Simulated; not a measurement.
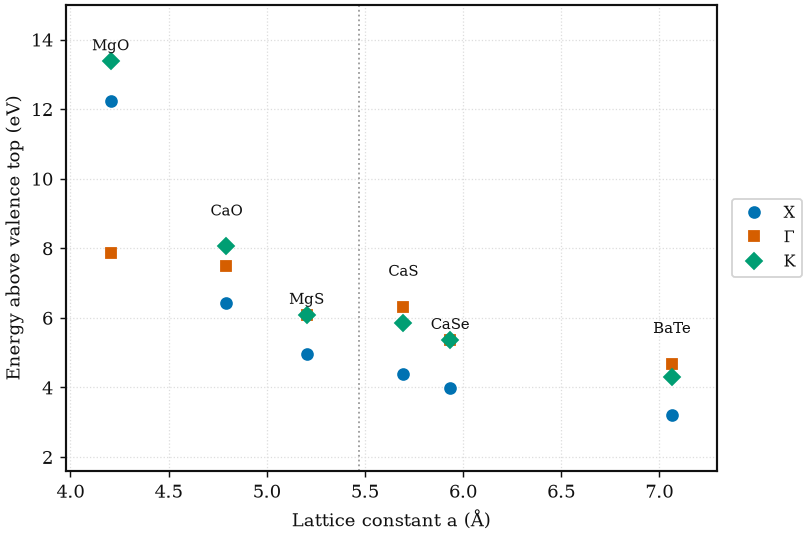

Lowest conduction level at each named k point, counted from the valence-band top at Γ, for seven rocksalt crystals against the lattice constant, each in a cell relaxed with r2SCAN. All by the program with r2SCAN0, without spin-orbit coupling, no moments; potentials: built-in PAW set.

| compound | a (Å) | k mesh | X (eV) | Γ (eV) | K (eV) |
| --- | --- | --- | --- | --- | --- |
| MgO | 4.204 | 8×8×8 | 12.23 | 7.88 | 13.38 |
| CaO | 4.795 | 6×6×6 | 6.43 | 7.49 | 8.06 |
| MgS | 5.203 | 6×6×6 | 4.96 | 6.09 | 6.09 |
| CaS | 5.696 | 6×6×6 | 4.38 | 6.33 | 5.86 |
| CaSe | 5.935 | 6×6×6 | 3.97 | 5.37 | 5.36 |
| BaTe | 7.065 | 4×4×4 | 3.22 | 4.68 | 4.31 |

Q: MgSe (a = 5.473 Å, dotted line) is left out. Estimate its value at Γ.

A: A straight line through the other values at Γ gives 6.32 eV. The run gives 3.79 eV at X, 4.75 eV at Γ and 5.06 eV at K, so the line misses by 1.57 eV: a straight line in the lattice constant doesn't capture this level.

Q: With the valence top at Γ, which of these have their lowest conduction level there too?

A: MgO (direct among these points); CaO has it at X, MgS has it at X, MgSe has it at X, CaS has it at X, CaSe has it at X and BaTe has it at X.

The k mesh is thin for exact exchange. The PAW data sets were made with another functional. Spin-orbit coupling is left out, which matters for Ba, Te and Se.

Cost: 7 timed runs behind this (r2SCAN0 single point; inputs of 2 atoms) took 13 s to 2 min of wall time each (median 43 s), on 2 to 4 threads of various AMD EPYC and Arm Neoverse processors (where recorded), plus one NVIDIA H100 GPU for one of the runs. Some hosts were shared with other jobs. The program was a development build.
